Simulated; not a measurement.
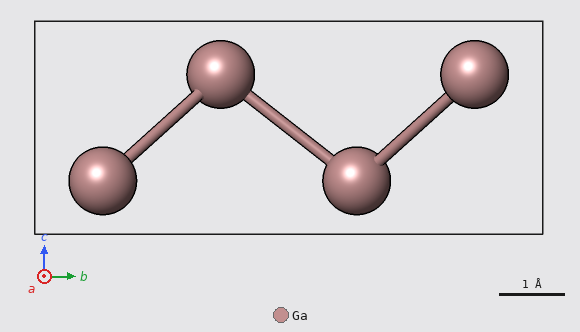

A crystal of Ga (set up in Cmcm), before the relaxation. The picture is a ball-and-stick view of the conventional cell (2 times the calculation's cell), seen along the a axis. Lengths and directions refer to the drawn axes.

Case: cell and atoms relaxed tightly for response.

The calculation used DFT PBEsol, scalar-relativistic, plane waves, PAW.

Input
```yaml
crystal:
  lattice:
    - [1.3689902073, -3.9525606226, 0.0]
    - [1.3689902073, 3.9525606226, 0.0]
    - [0.0, 0.0, 3.3137977957]
  atoms:
    - { symbol: Ga, position: [0.8661296379, 0.1338703621, 0.25] }
    - { symbol: Ga, position: [0.1338703621, 0.8661296379, 0.75] }
basis:
  ecutwfc: 420
kpoints:
  mp_grid: { grid: [16, 16, 14] }
hamiltonian:
  xc: pbesol
scf:
  occupations: { method: fermi_dirac, width: 0.15 }
output:
  forces: true
  stress: true
  eigenvalues: true
relax:
  adjacent_minimum: "off"
  f_tol: 0.001
  max_steps: 60
  cell: { stress_tol: 0.01 }
```

Launched with:
```bash
dft run input.yaml --threads 1 --pin off --max-ram 3072MiB --backend cpu --events-out ev --progress --plain --runs-dir out
```

Question: Predict the outcome.

Answer: No atom moves by more than 0.005 Å relative to the cell. Cell: a 2.738 → 2.737 Å (0.0 %), b 7.905 → 7.945 Å (+0.5 %), c 3.314 → 3.306 Å (−0.2 %). Volume +0.2 %. Near-neighbour distances that change, for instance: Ga1–Ga2 2.827 → 2.832 Å, Ga1–Ga2 (another image) 2.688 → 2.692 Å. The space group stays Cmcm (No. 63). After 3 accepted moves (4 points after the start) the energy has fallen by 0.1 meV per atom. The largest force component goes from 0.0026 to 0.00037 eV/Å. The pressure goes from 0.15 to 0.00 GPa. At 1 point the geometry stayed and the basis and grid were re-selected for the new cell (energy shift of less than 0.05 meV per atom at most each time). The run took 76 s on 1 thread of Arm Neoverse V2 (shared host), peak memory 0.63 GiB.

Step by step:

```csv
step,"E − E(0), meV/atom","largest force component, eV/Å","pressure, GPa","volume, Å³/atom",note
0,0.00,0.0026,0.15,17.931,
1,-0.06,0.0016,0.02,17.969,
2,-0.07,0.0009,0.00,17.973,
3,-0.07,0.0004,0.00,17.972,
4,-0.08,0.0004,0.00,17.972,"same geometry, new basis"
```
